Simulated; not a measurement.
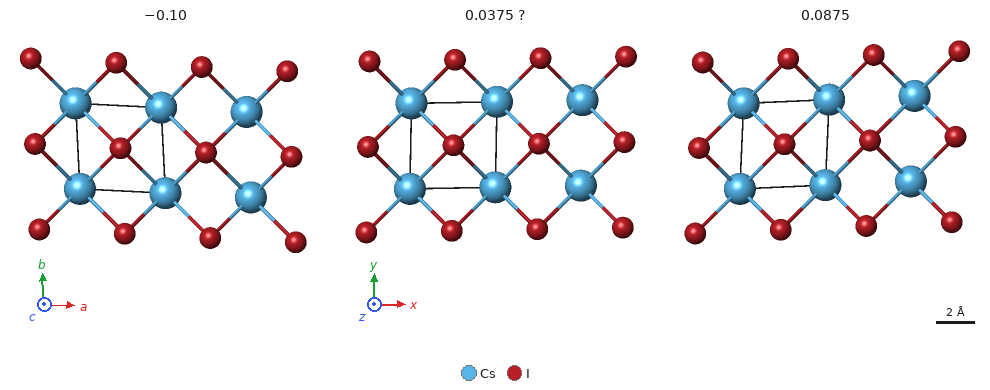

Solid CsI (Pm-3m): the cell is strained in shear in the xy plane, with the atoms kept at their fractional coordinates. x, y and z are the Cartesian axes of the input. A ball-and-stick model of the cell of the calculation, repeated 2 × 1 × 2 with one cell outlined, seen along the c axis.

Computed with an electronic-structure code, DFT PBE, scalar-relativistic, plane waves, PAW. Settings: plane-wave cutoff 420 eV; k-point mesh 6 × 6 × 6; occupations gaussian; smearing width 0.05 eV; no spin polarisation. Energies (free energies at the smearing named) are counted from the cell as listed in its source, which wasn't relaxed.

```csv
engineering shear strain,E − E(ref) (meV/atom)
−0.1000,10.5
−0.0500,2.6
0.0000,0.0
0.0250,0.6
0.0375,?
0.0625,4.0
0.0750,5.8
0.0875,8.0
```

Fill in the missing row.

A straight line between the two neighbours gives 1.7 meV/atom. A cubic through the four nearest rows (0.0000, 0.0250, 0.0625, 0.0750) gives, with Lagrange weights, (−0.1000)(0.0) + (0.7500)(0.6) + (0.6000)(4.0) + (−0.2500)(5.8) = 1.4 meV/atom. The calculation gives 1.4 meV/atom, so the cubic is right to the digits shown and the straight line 0.3 meV/atom too high, as the curve bends upwards here.

The whole profile:

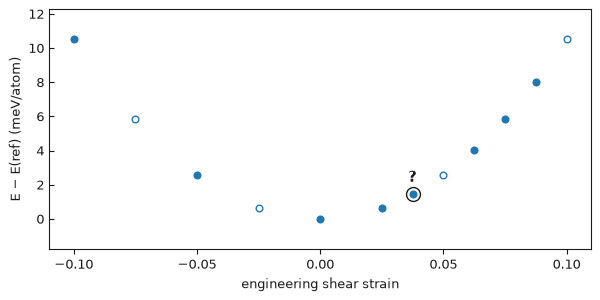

Timing: 8 of the runs behind this (PBE single point; inputs of 2 atoms) took 2.5 to 5.7 s of wall time each (median 5.7 s), on one thread of Arm Neoverse V2 (where recorded). Launch command of the longest: `dft run input.yaml --threads 1 --pin off --max-ram 1228MiB --backend cpu --events-out ev --progress --plain --runs-dir out`. Some hosts were shared, so the times are rough. The program was a development build.
